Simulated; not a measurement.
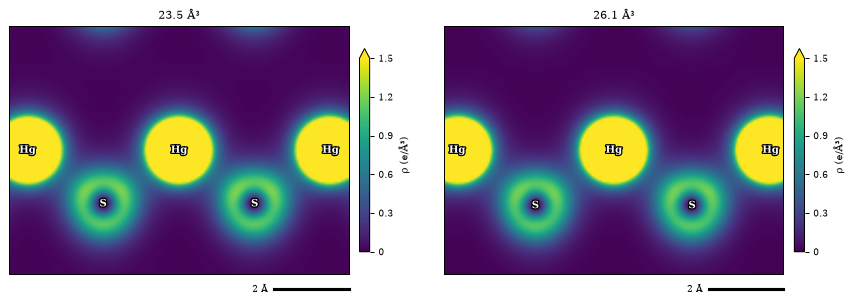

HgS. The valence electron density of cells scaled evenly to different volumes (given per atom above each panel), on the (11̄0) plane of each (indices in the axes of the cell below), at one length scale and on one colour scale.

Computed with Kohn-Sham DFT of a periodic cell, HSEsol, built-in PAW.

Core electrons are frozen (PAW), and the valence fields are smoothed inside the atomic spheres.

The largest cell:

```cif
data_structure
_symmetry_space_group_name_H-M 'P 1'
_symmetry_Int_Tables_number 1
_cell_length_a 4.1922
_cell_length_b 4.1922
_cell_length_c 4.1922
_cell_angle_alpha 60.000
_cell_angle_beta 60.000
_cell_angle_gamma 60.000
_cell_volume 52.10
loop_
_atom_site_label
_atom_site_type_symbol
_atom_site_fract_x
_atom_site_fract_y
_atom_site_fract_z
_atom_site_occupancy
Hg1 Hg 0.00000 0.00000 0.00000 1
S1 S 0.75000 0.75000 0.75000 1
```

| volume (Å³/atom) | Hg–S contact in the plane (Å) | ρ at its midpoint (e/Å³) | pressure (GPa) | gap on the mesh (eV) | 
| --- | --- | --- | --- | --- |
| 23.54 | 2.482 | 0.520 | 5.0 | 0.43 | 
| 24.55 | 2.517 | ? | ? | ? | 
| 26.05 | 2.567 | 0.445 | −2.2 | 0.27 | 

**Estimate the missing row, and compare with the calculation.**

Over the known rows ln ρ falls by 1.83 per Å of Hg–S distance (the line through the two), which gives 0.488 e/Å³ at 2.517 Å; the calculation gives 0.487 e/Å³. For the pressure, a straight line in volume between the neighbouring rows gives 2.1 GPa; the calculation gives 1.6, lower because pressure rises ever faster on compression. For the gap on the mesh, a straight line in volume between the neighbouring rows gives 0.37 eV; the calculation gives 0.37.

Cost: 3 timed runs behind this (HSEsol single point; inputs of 2 atoms) took 7.6 to 8.8 s of wall time each, on 2 threads of Arm Neoverse V2. Launch command: `dft run input.yaml --threads 2 --pin off --max-ram 5632MiB --backend cpu --events-out ev --progress --plain --runs-dir out`. The hosts were shared, so the times are rough. The program was a development build.
